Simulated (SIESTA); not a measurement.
## Energy of La$_{2}$O$_{3}$ along an even scaling of the cell

System: La$_{2}$O$_{3}$ (P-62m, 5 atoms in the cell).
Method: Kohn-Sham DFT of a periodic cell, PBEsol, PseudoDojo 0.4 standard, converted to PSML, no spin polarisation (SIESTA 5.4.2).

The 7 runs differ only in the geometry, by an even scaling of the cell at fixed fractional positions. The structure derives from a Materials Project entry.

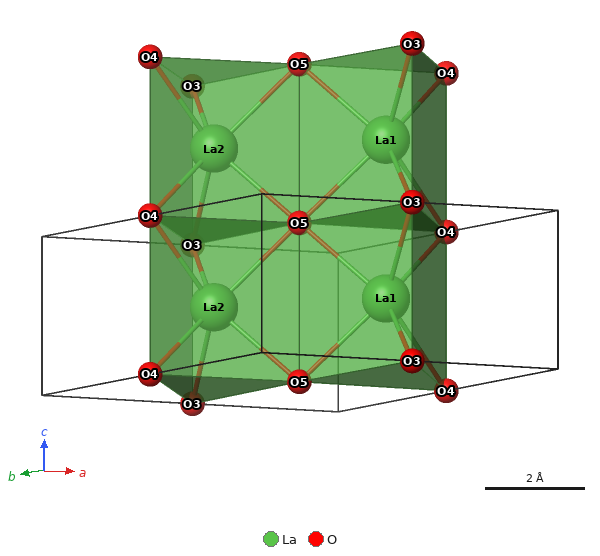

Figure 1. The structure of run 4 (polyhedral view of the cell of the calculation, repeated 1 × 1 × 2, seen at an oblique angle; polyhedra are completed across the faces of the cell; atoms are numbered from 1 in the order of the input). An atom can appear more than once, as a periodic image.

## Input of run 4
```
SystemName                      La2O3
SystemLabel                     La2O3
NumberOfSpecies                 2
NumberOfAtoms                   5
%block ChemicalSpeciesLabel
  1  57 La
  2   8 O
%endblock ChemicalSpeciesLabel

LatticeConstant                 1.0 Ang
%block LatticeVectors
     6.2667802772     0.0000000000     0.0000000000
    -3.1333901386     5.4271909200     0.0000000000
     0.0000000000     0.0000000000     3.2997660000
%endblock LatticeVectors
AtomicCoordinatesFormat         Fractional
%block AtomicCoordinatesAndAtomicSpecies
     0.6666666667     0.3333333333     0.5000000000  1  La
     0.3333333333     0.6666666667     0.5000000000  1  La
     0.5080139900     0.0000000000     0.0000000000  2  O
     0.0000000000     0.5080139900     0.0000000000  2  O
     0.4919860100     0.4919860100     0.0000000000  2  O
%endblock AtomicCoordinatesAndAtomicSpecies

%block kgrid.MonkhorstPack
    4   0   0  0.0
    0   4   0  0.0
    0   0   6  0.0
%endblock kgrid.MonkhorstPack
XC.Functional                   GGA
XC.Authors                      PBEsol
PAO.BasisSize                   DZP
PAO.EnergyShift                 0.003 Ry
Mesh.Cutoff                     800 Ry
OccupationFunction              FD
ElectronicTemperature           0.05 eV
MaxSCFIterations                120
SCF.MustConverge                false
SCF.Mixer.Method                Pulay
SCF.Mixer.Weight                0.25
SCF.Mixer.History               8
SCF.DM.Tolerance                5.0e-05
SCF.H.Tolerance                 1.0e-03 eV
WriteForces                     true
Charge.Mulliken                 end
%block PAO.Basis
  La 5
  n=5 0 2
    4.181 0.000
  n=6 0 2
    9.500 0.000
  n=5 1 2
    4.927 0.000
  n=6 1 1
    9.500
  n=5 2 2
    8.463 0.000
%endblock PAO.Basis
```

Command:
```bash
siesta La2O3.fdf > La2O3.out 2>&1
```

Lattice vectors (Å) and fractional positions of run 4:
```
   6.266780    0.000000    0.000000
  -3.133390    5.427191    0.000000
   0.000000    0.000000    3.299766
La  0.666667  0.333333  0.500000
La  0.333333  0.666667  0.500000
O   0.508014  0.000000  0.000000
O  -0.000000  0.508014  0.000000
O   0.491986  0.491986  0.000000
```

Run 2 differs from it as follows:
```diff
-     6.2667802772     0.0000000000     0.0000000000
-    -3.1333901386     5.4271909200     0.0000000000
-     0.0000000000     0.0000000000     3.2997660000
+     6.1820836747     0.0000000000     0.0000000000
+    -3.0910418374     5.3538415106     0.0000000000
+     0.0000000000     0.0000000000     3.2551691007
```

## Results, with one run withheld

| run | volume per atom (Å³) | free energy per atom, from the lowest run given (meV) | pressure (GPa) | gap on the mesh (eV) |
| --- | --- | --- | --- | --- |
| 1 | 21.099 | 82.03 | 12.54 | 0.88 |
| 2 | 21.548 | ? | ? | ? |
| 3 | 21.997 | 28.15 | 6.88 | 1.12 |
| 4 | 22.446 | 12.40 | 4.41 | 1.23 |
| 5 | 22.895 | 3.26 | 2.17 | 1.33 |
| 6 | 23.344 | 0.00 | 0.21 | 1.33 |
| 7 | 23.792 | 1.93 | −1.56 | 1.33 |

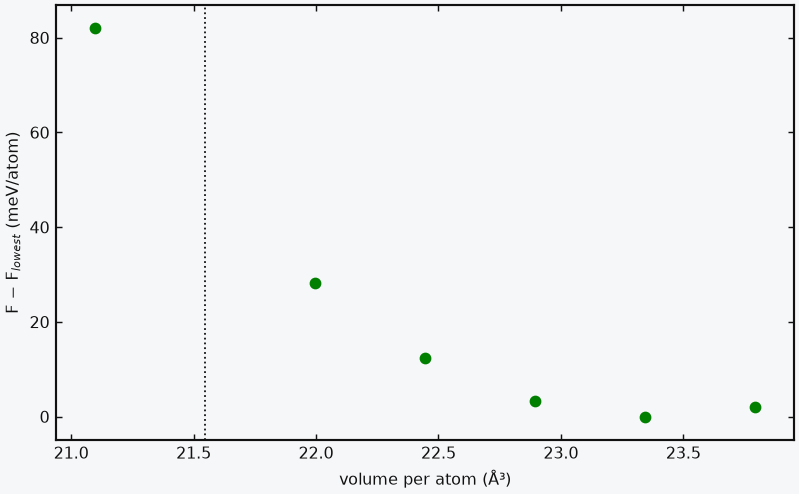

Figure 2. Free energy per atom of the runs given; the dotted line marks run 2.

Estimate the energy of run 2 from the others.

A cubic polynomial in V^(−2/3) (the Birch–Murnaghan form), fitted to the 6 runs given, misses them by at most 0.04 meV per atom. With x = V^(−2/3) − 0.12523 Å⁻², it reads F = 9.3968 + 6386.6 x + 1.0835e+06 x² + 1.8709e+06 x³ (meV per atom). At run 2 it gives 51.05 meV per atom, and the run itself gives 51.13. The slope of the fit gives a pressure −dF/dV of 9.57 GPa there, and the run prints 9.58 GPa. The fit has its minimum at 23.392 Å³ per atom, where V d²F/dV² gives 97.1 GPa. Cell shape and fractional positions are held, so this is the stiffness under even scaling; the relaxed bulk modulus wasn't computed. The gap on the mesh goes, without turning, from 0.88 eV in run 1 to 1.33 eV in run 7; run 2 has 1.01 eV. These are gaps of this functional on this mesh, which can miss the band edges; they aren't the measured gap.

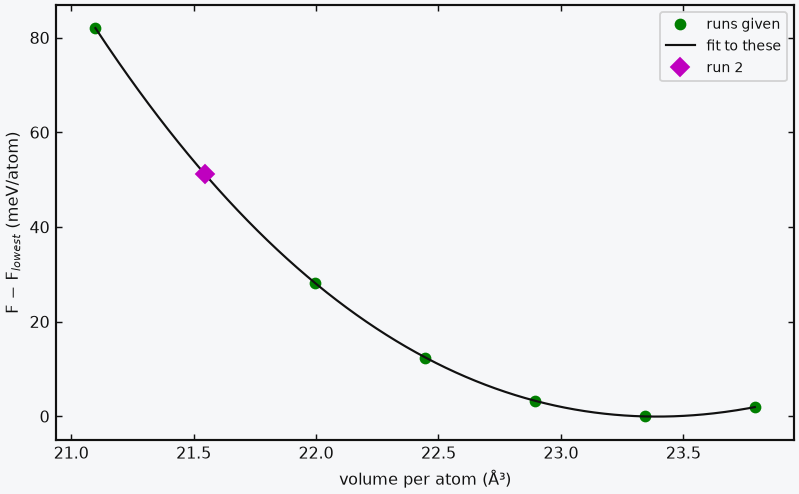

Figure 3. The fit and the withheld run.

## Some lines of the output (run 2)
```
[...]
outcell: Cell volume (Ang**3)        :    107.7392
stepf: Fermi-Dirac step function
siesta: Etot    =     -3250.906808
siesta: FreeEng =     -3250.906808
        iscf     Eharris(eV)        E_KS(eV)     FreeEng(eV)     dDmax    Ef(eV) dHmax(eV)
siesta: E_KS(eV) =            -3263.0751
siesta: E_KS - E_eggbox =     -3263.0751
siesta: Etot    =     -3263.075090
siesta: FreeEng =     -3263.075091
siesta:         Fermi =      -7.031716
siesta: Cell volume =        107.739249 Ang**3
    Orbital volume contribution        =           5.659913 eV
```

Notes: Points of doubt noted for this run: mulliken charges mean little with such far-reaching orbitals. With a small basis of atomic orbitals these values can differ much from converged plane-wave results.

Cost: 7 timed runs behind this (PBEsol single point; inputs of 5 atoms) took 93 s to 1.9 min of wall time each (median 1.7 min), on one thread of Arm Neoverse V1. Launch command of the longest: `siesta < La2O3.fdf > La2O3.out 2>&1`. The hosts were shared, so the times are rough.
